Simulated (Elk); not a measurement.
**Energy of Si along an even scaling of the cell**

System: Si (I4₁/amd, 2 atoms in the cell).
Method: Kohn-Sham DFT of a periodic cell, LDA, APW+lo converged, no spin polarisation (Elk 11.2.3 (patched build)).

The 7 runs differ only in the geometry, by an even scaling of the cell at fixed fractional positions. The structure derives from a Materials Project entry.

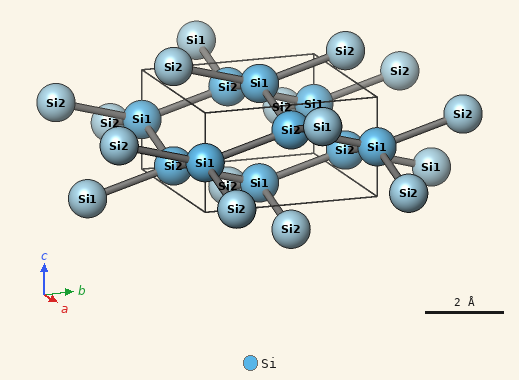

Figure 1. The structure of run 4 (ball-and-stick view of the cell 2 times as large as that of the calculation, set on its symmetry axes, seen slightly off an axis; neighbours outside the cell are drawn fainter; atoms are numbered from 1 in the order of the input). An atom can appear more than once, as a periodic image.

## The input (elk.in) of run 4
```
tasks
  0

xctype
  3

rgkmax
  10.0

gmaxvr
  20.0

lmaxapw
  10

lmaxo
  10

nrmtscf
  1.5

nxlo
  2

lorbcnd
  .true.

nempty
  8

epspot
  1e-06

epsengy
  1e-05

maxscl
  120

stype
  3

swidth
  0.001837466

tforce
  .true.

sppath
  './'

avec
  -4.48124419503 4.48124419503 2.51194753385
  4.48124419503 -4.48124419503 2.51194753385
  4.48124419503 4.48124419503 -2.51194753385

atoms
  1
  'Si.in'
  2
  0.5000000000 0.5000000000 0.0000000000   0.000 0.000 0.000
  0.2500000000 0.7500000000 0.5000000000   0.000 0.000 0.000

ngridk
  11 11 11
```

## Species file Si.in of run 4
```
 'Si'                                       : spsymb
 'silicon'                                  : spname
  -14.0000                                  : spzn
   51196.73458                              : spmass
  0.534522E-06    2.1800    46.0261    400    : rminsp, rmt, rmaxsp, nrmt
   7                                        : nstsp
   1   0   1   2.00000  T                   : nsp, lsp, ksp, occsp, spcore
   2   0   1   2.00000  T
   2   1   1   2.00000  T
   2   1   2   4.00000  T
   3   0   1   2.00000  F
   3   1   1   1.00000  F
   3   1   2   1.00000  F
   1                                        : apword
    0.1500   0  F                           : apwe0, apwdm, apwve
   0                                        : nlx
  3    : nlorb
   0   2                                    : lorbl, lorbord
    0.1500   0  F                           : lorbe0, lorbdm, lorbve
    0.1500   1  F
   1   2                                    : lorbl, lorbord
    0.1500   0  F                           : lorbe0, lorbdm, lorbve
    0.1500   1  F
   2   2
    0.3000   0  F
    0.3000   1  F
```

Command:
```bash
OMP_NUM_THREADS=2 elk
```

Run 6 has the same physical settings and fractional positions; its lattice vectors (Å) are:
```
  -2.402578    2.402578    1.346758
   2.402578   -2.402578    1.346758
   2.402578    2.402578   -1.346758
```

## Results, with one run withheld

| run | volume per atom (Å³) | free energy per atom, from the lowest run given (meV) |
| --- | --- | --- |
| 1 | 14.053 | 16.70 |
| 2 | 14.352 | 6.04 |
| 3 | 14.651 | 0.66 |
| 4 | 14.950 | 0.00 |
| 5 | 15.249 | 3.55 |
| 6 | 15.548 | ? |
| 7 | 15.847 | 21.50 |

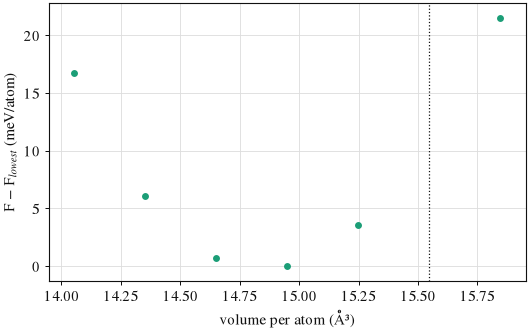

Figure 2. Free energy per atom of the runs given; the dotted line marks run 6.

Estimate the energy of run 6 from the others.

A cubic polynomial in V^(−2/3) (the Birch–Murnaghan form), fitted to the 6 runs given, misses them by under 0.01 meV per atom. With x = V^(−2/3) − 0.16566 Å⁻², it reads F = −0.2669 + 83.699 x + 4.4288e+05 x² + 8.8443e+05 x³ (meV per atom). At run 6 it gives 10.85 meV per atom, and the run itself gives 10.86. The fit has its minimum at 14.844 Å³ per atom, where V d²F/dV² gives 116 GPa. Cell shape and fractional positions are held, so this is the stiffness under even scaling; the relaxed bulk modulus wasn't computed.

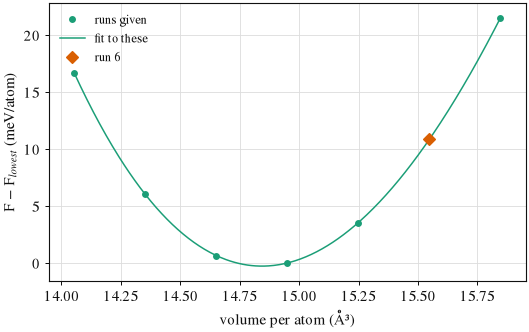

Figure 3. The fit and the withheld run.

## End of the output (run 6)
```
[...]



Charges :
 core                        :    20.00000000
 valence                     :    8.000000000
 interstitial                :    3.670737323
 muffin-tins (core leakage)
  species : 1 (Si)
   atom 1                    :    12.16463134     (  0.1509204826E-02)
   atom 2                    :    12.16463134     (  0.1509204826E-02)
 total in muffin-tins        :    24.32926268
 total calculated charge     :    27.99698140
 total charge                :    28.00000000
 error                       :   0.3018595158E-02

┌──────────────────────────────┐
│ Self-consistent loop stopped │
└──────────────────────────────┘

Warning : core states of species 1 leak from the muffin-tin :   0.1509204826E-02

Wrote STATE.OUT

Forces :
 species :    1 (Si)
  atom :    1
   Hellmann-Feynman          :     0.00000000   -0.00000000   -0.00000000
   IBS                       :    -0.00000000    0.00000000    0.00000000
   total force               :     0.00000000    0.00000000    0.00000000
   total magnitude           :     0.00000000
  atom :    2
   Hellmann-Feynman          :    -0.00000000   -0.00000000    0.00000000
   IBS                       :     0.00000000    0.00000000   -0.00000000
   total force               :     0.00000000   -0.00000000    0.00000000
   total magnitude           :     0.00000000
```

The program warns: core states of species 1 leak from the muffin-tin.

Cost: 7 timed runs behind this (LDA equation of state; inputs of 2 atoms) took 1.7 to 2 min of wall time each (median 1.9 min), on 2 threads of Arm Neoverse V2. The hosts were shared, so the times are rough.
